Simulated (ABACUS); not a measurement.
**Band-structure run of PbI2**

System: PbI2 (3 atoms in the cell).
Method: Kohn-Sham DFT of a periodic cell, B86bPBE, SSSP 1.3 efficiency PBE (ABACUS 3.10.1).

The structure derives from an entry of the Crystallography Open Database.

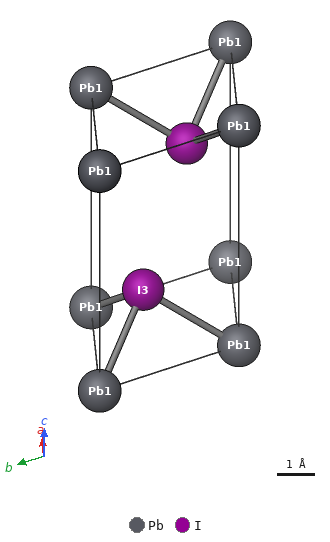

Fig. 1: The structure as given in the input (ball-and-stick view of the cell of the calculation, seen at an oblique angle; atoms are numbered from 1 in the order of the input). Near neighbours in the crystal (not all of them lie inside the picture): Pb has 6 I at 3.21 Å; I has 3 Pb at 3.21 Å.

Input
```
INPUT_PARAMETERS
suffix              PbI2
calculation         scf
basis_type          pw
pseudo_dir          ./
symmetry            1
dft_functional      GGA_X_B86_MGC+GGA_C_PBE
ecutwfc             55
pseudo_rcut         10
nspin               1
nbands              24
ks_solver           dav
smearing_method     fd
smearing_sigma      0.00367493
scf_thr             1e-08
scf_nmax            100
mixing_type         broyden
mixing_beta         0.7
cal_force           1
cal_stress          1
ecutrho             440
out_chg             1
kpar                4
```

File STRU
```
ATOMIC_SPECIES
Pb 207.2000 Pb.pbe-dn-kjpaw_psl.0.2.2.UPF
I 126.9045 I.pbe-n-kjpaw_psl.0.2.UPF

LATTICE_CONSTANT
1.8897261246

LATTICE_VECTORS
4.5550000000 0.0000000000 0.0000000000
-2.2775000000 3.9447457142 0.0000000000
0.0000000000 0.0000000000 6.9770000000

ATOMIC_POSITIONS
Cartesian

Pb
0.0
1
0.0000000000 0.0000000000 0.0000000000 1 1 1

I
0.0
2
2.2775000002 1.3149152379 5.1280950000 1 1 1
-0.0000000002 2.6298304763 1.8489050000 1 1 1
```

File KPT
```
K_POINTS
0
Gamma
6 6 3 0 0 0
```

Command:
```bash
OMP_NUM_THREADS=1 mpirun -np 4 abacus > log
```

Output
```
ABACUS v3.10.1

               Atomic-orbital Based Ab-initio Computation at UStc

 ------------------------------------------------------------------------------------

 READING GENERAL INFORMATION
                           global_out_dir = OUT.PbI2/
                           global_in_card = INPUT
                               pseudo_dir = ./
                              orbital_dir =
                                    DSIZE = 4
                                    GSIZE = 1

 READING UNITCELL INFORMATION
                                    ntype = 2
                  lattice constant (Bohr) = 1.88973
              lattice constant (Angstrom) = 1

 READING ATOM TYPE 1
                               atom label = Pb
                      L=0, number of zeta = 1
                      L=1, number of zeta = 1
                      L=2, number of zeta = 1
             number of atom for this type = 1

 READING ATOM TYPE 2
                               atom label = I
                      L=0, number of zeta = 1
                      L=1, number of zeta = 1
                      L=2, number of zeta = 1
             number of atom for this type = 2

                        TOTAL ATOM NUMBER = 3
CARTESIAN COORDINATES ( UNIT =       1.889726124600 Bohr ).
    atom                   x                   y                   z     mag                  vx                  vy                  vz
tauc_Pb1            0.0000000000        0.0000000000        0.0000000000  0.0000        0.0000000000        0.0000000000        0.0000000000
tauc_I1            2.2775000002        1.3149152379        5.1280950000  0.0000        0.0000000000        0.0000000000        0.0000000000
tauc_I2           -0.0000000002        2.6298304763        1.8489050000  0.0000        0.0000000000        0.0000000000        0.0000000000

                          Volume (Bohr^3) = 846.005
                             Volume (A^3) = 125.365

 Lattice vectors: (Cartesian coordinate: in unit of a_0)
               +4.555                  +0                  +0
              -2.2775            +3.94475                  +0
                   +0                  +0              +6.977
 Reciprocal vectors: (Cartesian coordinate: in unit of 2 pi/a_0)
            +0.219539           +0.126751                  -0
                   -0           +0.253502                  -0
                   +0                  -0           +0.143328
 The esolver type has been set to : ksdft_pw

 !!!!!!!!!!!!!!!!!!!!!!!!!!!!!!!!!!!!!!!!!!!!!!!!!!!!!!!!!
                         NOTICE
 !!!!!!!!!!!!!!!!!!!!!!!!!!!!!!!!!!!!!!!!!!!!!!!!!!!!!!!!!

 PAW POTENTIAL IS NOT SUPPORTED
 CHECK IN FILE : OUT.PbI2/warning.log

 !!!!!!!!!!!!!!!!!!!!!!!!!!!!!!!!!!!!!!!!!!!!!!!!!!!!!!!!!
                         NOTICE
 !!!!!!!!!!!!!!!!!!!!!!!!!!!!!!!!!!!!!!!!!!!!!!!!!!!!!!!!!
 Check in file : OUT.PbI2/warning.log
```

Standard output
```
ABACUS v3.10.1

               Atomic-orbital Based Ab-initio Computation at UStc

 !!!!!!!!!!!!!!!!!!!!!!!!!!!!!!!!!!!!!!!!!!!!!!!!!!!!!!!!!
                         NOTICE
 !!!!!!!!!!!!!!!!!!!!!!!!!!!!!!!!!!!!!!!!!!!!!!!!!!!!!!!!!

 PAW POTENTIAL IS NOT SUPPORTED
 CHECK IN FILE : OUT.PbI2/warning.log

 !!!!!!!!!!!!!!!!!!!!!!!!!!!!!!!!!!!!!!!!!!!!!!!!!!!!!!!!!
                         NOTICE
 !!!!!!!!!!!!!!!!!!!!!!!!!!!!!!!!!!!!!!!!!!!!!!!!!!!!!!!!!
```

File warning.log
```
Pseudopot_upf::read_pseudo_upf201_header  warning : PAW POTENTIAL IS NOT SUPPORTED
```

What the run reported

- outcome: refused by the program
- space group (tolerance 0.01 Å): P-3m1 (164)
- electrons treated: 28
- hardware: 4 threads of Intel Xeon @ 2.50GHz (Skylake/Cascade Lake), 16 GiB of memory available, shared host

Diagnosis

The program refused the input: “PAW POTENTIAL IS NOT SUPPORTED”

The B86bPBE band structure behind this (3 atoms in its input) lasted 0.35 s of wall time on 4 MPI ranks of Intel Xeon Platinum 8259CL (Skylake/Cascade Lake). The machine was shared with other jobs, which can slow a run.
